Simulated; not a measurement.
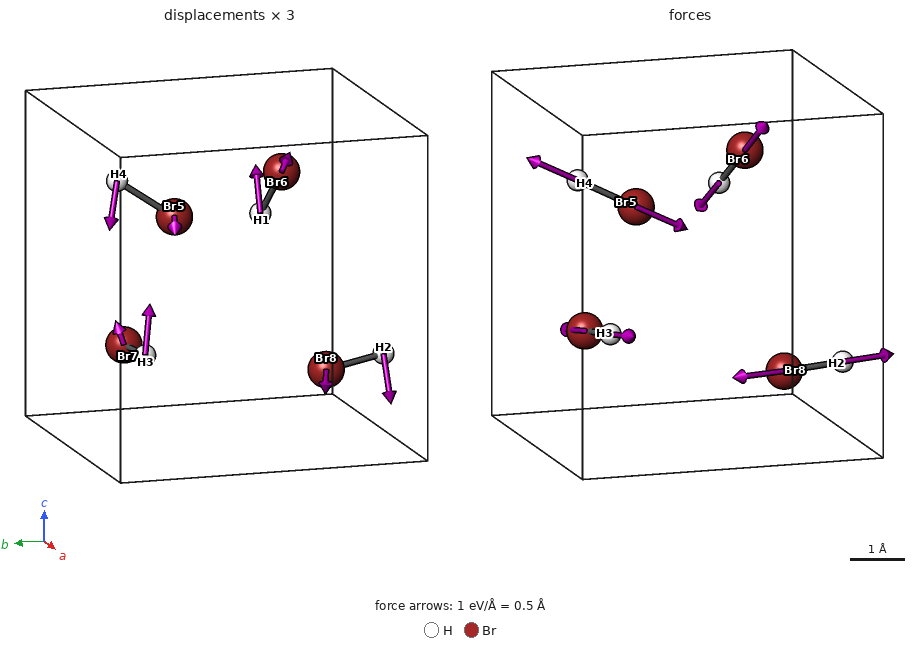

Left: crystalline HBr (set up in P2_12_12_1) in its unrelaxed database cell, with purple arrows for the displacements applied to it (without the part that the change of the cell carries along). Right: the displaced structure with the computed forces. Besides, the cell is strained by +5.7 % along c, −2.0 % along b, −4.6 % along a (volume −1.2 %). A ball-and-stick model of the cell of the calculation, seen from a free direction.

The calculation used DFT r2SCAN, scalar-relativistic, plane waves, PAW. (plane-wave cutoff 500 eV; k-point mesh 4 × 4 × 4; occupations gaussian; smearing width 0.02 eV; no spin polarisation)

> Describe the distortion and the response.

Atoms are displaced by up to 0.33 Å (root mean square over those that move 0.26 Å) relative to the cell: Br5 0.17 Å along [−2 −1 −3], H3 0.33 Å roughly along +c. No relaxation follows. Energy change: +43.1 meV per atom. Pressure: −0.8 GPa before, 3.1 GPa after. The principal stresses (compression positive) are 5.4 GPa along a, 3.6 GPa along b, 0.4 GPa along c. The largest forces, 2.4 eV/Å, act on Br5, Br6, Br7 and Br8; on Br5 it points along [3 −2 −1]. The forces have little in common with the displacements (cosine −0.09). Near-neighbour distances before and after: Br–H 1.443 → 1.350 Å. The space group stays P2_12_12_1 (No. 19).

Of two timed runs behind this (r2SCAN single point; inputs of 8 atoms), the shorter took 29 s of wall time and the longer 31 s, on one thread of Arm Neoverse V2. Launch command: `dft run input.yaml --threads 1 --pin off --max-ram 2560MiB --backend cpu --events-out ev --progress --plain --runs-dir out`. The hosts were shared with other jobs. The program was a development build.
